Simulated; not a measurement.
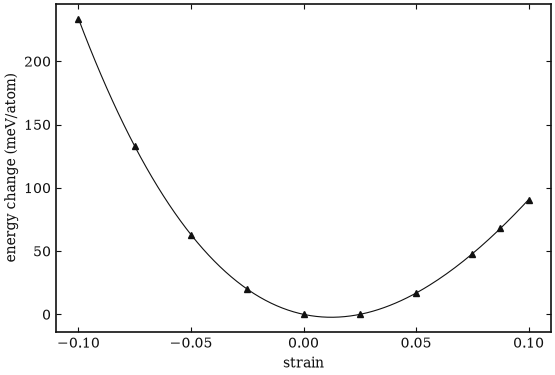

The plot gives the computed energy change against strain for PtS₂, space group P-3m1 (No. 164).

Starting cell:
```
CELL_PARAMETERS angstrom
3.54320 0.00000 0.00000
-1.77160 3.06850 0.00000
0.00000 0.00000 5.03880
ATOMIC_POSITIONS crystal
Pt 0.00000 0.00000 0.00000
S 0.33333 0.66667 0.25000
S 0.66667 0.33333 0.75000
```

How it was computed, with an electronic-structure code: homogeneous strain of a crystal along one Voigt pattern with engineering shear, fractional coordinates fixed, by plane-wave density functional theory with PAW datasets, free energies less that of the undisturbed cell, pressure positive in compression; scalar-relativistic. Level: PBE, no spin polarisation.

- wave cutoff: 420 eV
- k mesh: 12×12×8
- occupations: Gaussian
- smearing width: 0.05 eV
- k shift: (0, 0, 0) (mesh steps)
- start: as given
- strain pattern: (1, 0, 0, 0, 0, 0) (xx yy zz yz xz xy with engineering shear)

From this curve and the settings, what does the calculation give for the tensile stress summed over the strain pattern, pressure and gap on the k mesh at the same points?

The tensile stress summed over the strain pattern rises from −41.3 GPa at strain −0.1000 to 16.8 GPa at 0.1000, and changes sign near 0.013. The pressure falls from 25.4 GPa at strain −0.1000 to −8.9 GPa at 0.1000, and changes sign near 0.016. The gap on the k mesh stays open and runs from 0.246 eV at strain −0.1000 to 0.042 eV at 0.1000, with its largest value, 0.560 eV, at −0.0250.

```json
{"strain": "-0.1000", "tensile stress summed over the strain pattern (GPa)": "-41.3", "pressure (GPa)": "25.4", "gap on the k mesh (eV)": "0.246"}
{"strain": "-0.0750", "tensile stress summed over the strain pattern (GPa)": "-29.7", "pressure (GPa)": "18.1", "gap on the k mesh (eV)": "0.362"}
{"strain": "-0.0500", "tensile stress summed over the strain pattern (GPa)": "-19.6", "pressure (GPa)": "12.0", "gap on the k mesh (eV)": "0.475"}
{"strain": "-0.0250", "tensile stress summed over the strain pattern (GPa)": "-10.9", "pressure (GPa)": "6.8", "gap on the k mesh (eV)": "0.560"}
{"strain": "0.0000", "tensile stress summed over the strain pattern (GPa)": "-3.3", "pressure (GPa)": "2.4", "gap on the k mesh (eV)": "0.552"}
{"strain": "0.0250", "tensile stress summed over the strain pattern (GPa)": "3.1", "pressure (GPa)": "-1.3", "gap on the k mesh (eV)": "0.427"}
{"strain": "0.0500", "tensile stress summed over the strain pattern (GPa)": "8.6", "pressure (GPa)": "-4.4", "gap on the k mesh (eV)": "0.311"}
{"strain": "0.0750", "tensile stress summed over the strain pattern (GPa)": "13.1", "pressure (GPa)": "-6.9", "gap on the k mesh (eV)": "0.201"}
{"strain": "0.0875", "tensile stress summed over the strain pattern (GPa)": "15.1", "pressure (GPa)": "-8.0", "gap on the k mesh (eV)": "0.119"}
{"strain": "0.1000", "tensile stress summed over the strain pattern (GPa)": "16.8", "pressure (GPa)": "-8.9", "gap on the k mesh (eV)": "0.042"}
```

Note: reference crystal is not relaxed.

Cost: 10 of the runs behind this (PBE single point; inputs of 3 atoms) took 4.3 to 18 s of wall time each (median 13 s), on one thread of AMD EPYC 7R43 (Zen 3) or Intel Xeon 6975P-C (Granite Rapids). Launch command: `dft run input.yaml --threads 1 --pin off --max-ram 2560MiB --backend cpu --events-out ev --progress --plain --runs-dir out`. The hosts were shared with other jobs. The program was a development build.
